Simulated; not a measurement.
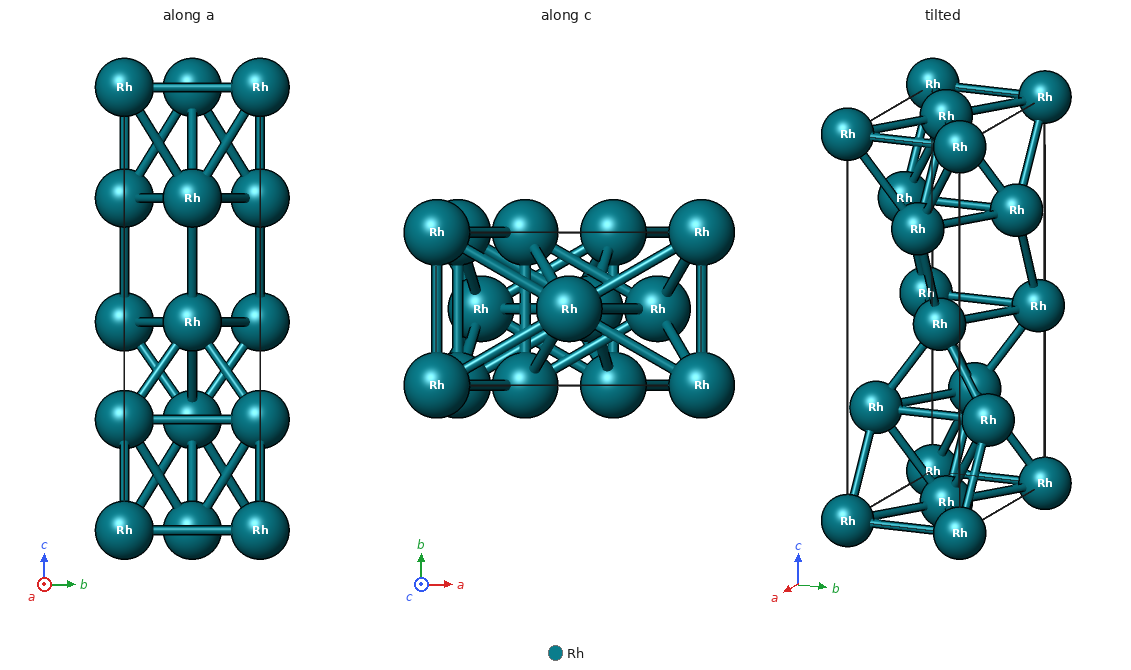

The crystal in a ball-and-stick representation, seen along the a axis, along the c axis and slightly off an axis. The lines enclose the conventional unit cell; boundary atoms appear with their images. Cell: a = 4.657 Å, b = 2.689 Å, c = 8.777 Å, α = 90.00°, β = 90.00°, γ = 90.00°.

The element is rhodium. The lattice is base-centred monoclinic and the space group Cm (No. 8). The cell holds eight atoms. Within bonding distance, the neighbour counts come to Rh 10 to 12 (mean 11.0). Some metal-metal contacts may not be counted. The bonds build a three-dimensional framework.

The structure was taken from a structure listed in the Materials Project. The cell was then strained or its atoms displaced on purpose. A calculation with the program used it as input.

At this level of theory the run's own cell isn't at rest (compressed, at 8 GPa and force components up to 4.1 eV/Å), so its distances can differ from those at equilibrium, the more so the softer the solid.

Timing: the r2SCAN single point behind this (4 atoms in its input) took 5.9 min on one thread of Intel Xeon at 2.7 GHz, with a peak memory of 1.9 GiB. The host was shared, and the program was a development build.
